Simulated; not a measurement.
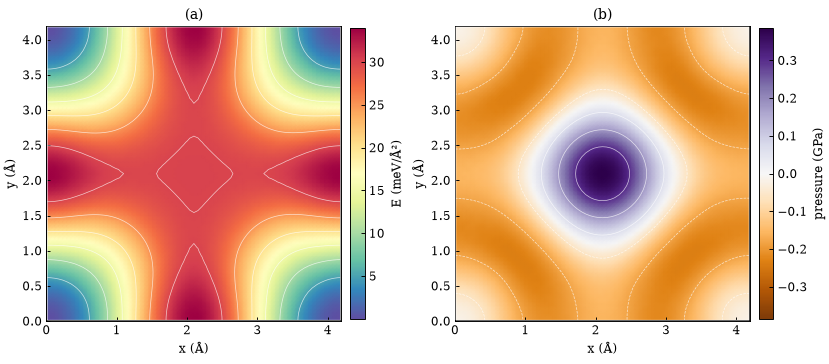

CdTe (Cmcm, No. 63; 8 atoms in the cell). 
- Gamma surface: rigid slide across a plane, one fault a cell; the plane is (0 0 1) of the conventional cell, and the faces at the cut hold Cd/Te and Cd/Te.
- Places are given modulo a cell vector. The map is drawn in real space over the plane of the slide.
- Nothing is relaxed (rigid halves, spacing across the cut fixed).
- The grid has 12 × 12 points; 78 points were computed and 66 follow by symmetry.
- Energies: meV/Å², counted from the lowest grid point.
- Computed with an electronic-structure code, DFT LDA, scalar-relativistic, plane waves, PAW. Settings: cutoff 420 eV, k-mesh 9×9×4 in the order of the run's cell vectors, gaussian smearing 0.15 eV, no spin polarisation.

Panel (a) is the energy; panel (b) is the computed pressure, in GPa.

The picture shows a smooth colour map with a few white contour lines, the outline of one cell of the plane. Between grid points the surface is interpolated.

Q: How does the pressure vary over the map, and what is it at the lowest grid point?

A: It runs from −0.23 GPa at (2/12, 3/12) of the cell vectors to 0.39 GPa at (6/12, 6/12) of the cell vectors. At the lowest grid point, (0/12, 0/12) of the cell vectors, it is −0.02 GPa.

PAW datasets: the set soft_1.

Run time: the run behind this (8 atoms in its input) took 16 min of wall time on 4 threads of AMD EPYC 9B45 (Zen 5). The command was `dft run input.yaml --threads 4 --pin off --max-ram 8192MiB --backend cpu --events-out ev --progress --plain --runs-dir out`. The host was shared with other jobs. The program was a development build.
